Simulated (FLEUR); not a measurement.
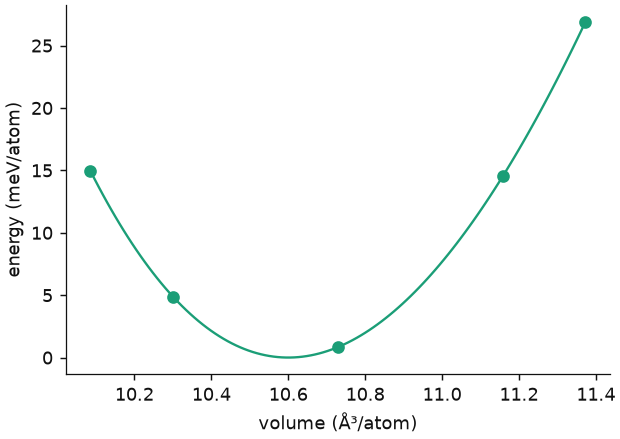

Plotted: energy against volume for CuO, space group C2/c (No. 15).

The given structure:
```yaml
crystal:
  lattice:
    - [2.87950, 0.00000, 0.00000]
    - [0.03907, 2.87928, 0.00000]
    - [0.01750, 0.01724, 5.17634]
  atoms:
    - { symbol: Cu, position: [0.00000, 0.50000, 0.00000] }
    - { symbol: Cu, position: [0.50000, 0.00000, 0.50000] }
    - { symbol: O, position: [0.99842, 0.00167, 0.74989] }
    - { symbol: O, position: [0.00158, 0.99833, 0.25011] }
```

Method: all-electron LAPW DFT, no spin polarisation; energies at scaled volumes of the given cell, shape and fractions fixed, counted from the fit's minimum, third-order Birch-Murnaghan fit (FLEUR MaX-R8.1 (later development tree)). Level: PBEsol.

- k mesh: 9×9×5
- occupations: Fermi–Dirac
- smearing width: 0.05 eV
- potentials: all electron
- program settings: basis FLAPW, kmax 5.27 1/bohr

Tabulate the plotted points.

| volume (Å³/atom) | energy (meV/atom) |
| --- | --- |
| 10.09 | 14.98 |
| 10.30 | 4.88 |
| 10.73 | 0.86 |
| 11.16 | 14.53 |
| 11.37 | 26.91 |

Limits of the calculation: the atomic fractions, and in a volume scan the shape, are frozen while scaling, which makes layered, chain and framework solids too stiff.
